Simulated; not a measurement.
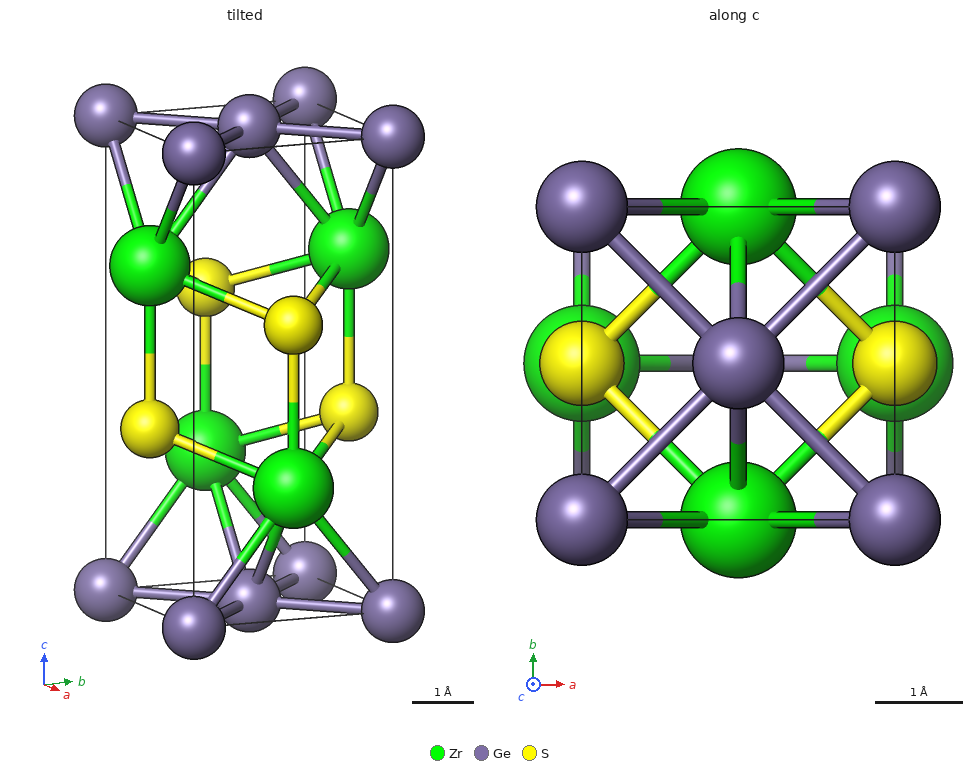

The figure gives a ball-and-stick picture of the atoms, viewed slightly off an axis and along the c axis. One conventional unit cell is framed, with atoms on its boundary repeated. Cell: a = 3.60 Å, b = 3.60 Å, c = 8.00 Å, α = 90.00°, β = 90.00°, γ = 90.00°.

The structure was taken from a structure as deposited in the Crystallography Open Database. Earlier steps of the study may have refined or changed the cell and positions. It went into a calculation with the program.

Describe the crystal.

Its composition is ZrGeS. The structure has P4/nmm (No. 129) symmetry and a primitive tetragonal lattice. The structure is of the kind named PbFCl type. In the cell are 2 Zr, 2 Ge, 2 S, which makes 2 formula units. Each Zr atom is coordinated by five S and four Ge (about 2.7 Å to S, 2.9 Å to Ge). Ge bonds to four Zr and four Ge (about 2.9 Å to Zr, 2.5 Å to Ge). S is linked to five Zr at about 2.7 Å. Not all metal-metal contacts are counted. The bonds build a three-dimensional framework.

The calculation: DFT PBEsol, scalar-relativistic, plane waves, PAW, with a cutoff energy of 420 eV, k-grid 10×10×6, Gaussian smearing of 0.1 eV, no spin polarisation.

What is the electronic character?

A metal: bands cross the Fermi level.

What are the atomic charges by Bader's partition?

Zr +1.66 e; Ge -0.52 e; S -1.14 e.

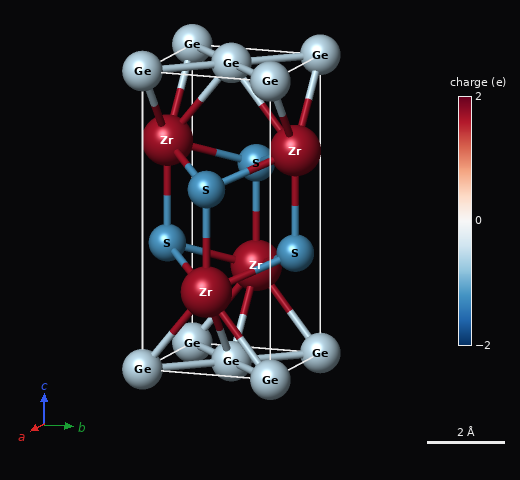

The atoms coloured by those charges. The run's cell of 6 atoms is drawn.

Does this geometry sit at a stationary point of the energy?

Yes. All forces vanish to within 0.01 eV/Å. The pressure is 0.0 GPa, close to zero.

Time and hardware: a run of the PBEsol single point behind this (6 atoms in its input) needed 62 s on 2 threads of Arm Neoverse V2, with a peak memory of 0.77 GiB. Launch command: `dft run input.yaml --threads 2 --pin off --max-ram 5120MiB --backend cpu --events-out ev --progress --plain --runs-dir out`. The host was shared with other jobs. The program was a development build.
